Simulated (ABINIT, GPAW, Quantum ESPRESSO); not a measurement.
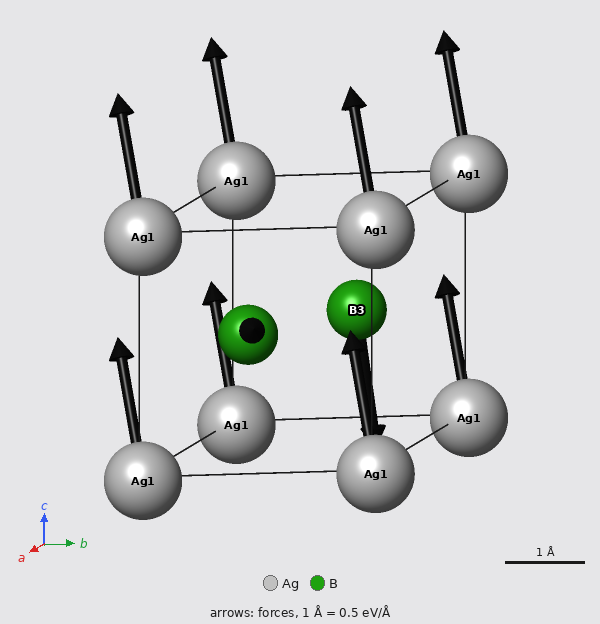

AgB₂ (3 atoms) with its atoms moved off their places at random, by some hundredths of an ångström. The arrows are the forces from ABINIT (JTH PAW PBE v2.0). The parent cell is a structure as deposited in the Crystallography Open Database.

```
Ag B
1.0
     3.00000    0.00000    0.00000
    -1.50000    2.59808    0.00000
     0.00000    0.00000    3.24000
Ag B
1 2
Direct
  0.03604 0.03052 0.99187
  0.65631 0.32991 0.49486
  0.31545 0.66017 0.50955
```

The same cell was run in three programs or potential sets. Alike in all runs: functional PBE; k mesh 10 × 10 × 8 on the run's cell of 3 atoms; occupations fermi-dirac, width 0.05 eV; no spin polarisation; no spin-orbit coupling. The table gives the size of the force on each atom, with the net force on the cell removed.

| program | force on Ag1 (eV/Å) | force on B2 (eV/Å) | force on B3 (eV/Å) |
| --- | --- | --- | --- |
| ABINIT (JTH PAW PBE v2.0) | 0.715 | 0.272 | 0.739 |
| GPAW (PAW data 1.2.1) | ? | ? | ? |
| Quantum ESPRESSO (SSSP 1.3 efficiency) | 0.713 | 0.282 | 0.739 |

> Estimate the row of GPAW (PAW data 1.2.1).

0.704 eV/Å on Ag1, 0.257 eV/Å on B2 and 0.730 eV/Å on B3. The medians of the other rows are 0.714, 0.277, 0.739 eV/Å.

> How well do the programs agree?

The force on B3, the largest, spans 0.730 to 0.739 eV/Å. Against the median force vectors, the rows deviate by 0.008 eV/Å rms as a rule, and GPAW (PAW data 1.2.1) most, by 0.015 eV/Å. With one functional throughout, the spread comes from potentials, basis sets and numerical settings. Deviations count direction as well as size.

Wall-clock times with 3 atoms in the input: PBE single point in Quantum ESPRESSO, 2.2 min, on one thread of Arm Neoverse V1. Time covers all that its run computed. The hosts were shared, so the times are rough. The version of Quantum ESPRESSO was 7.5.
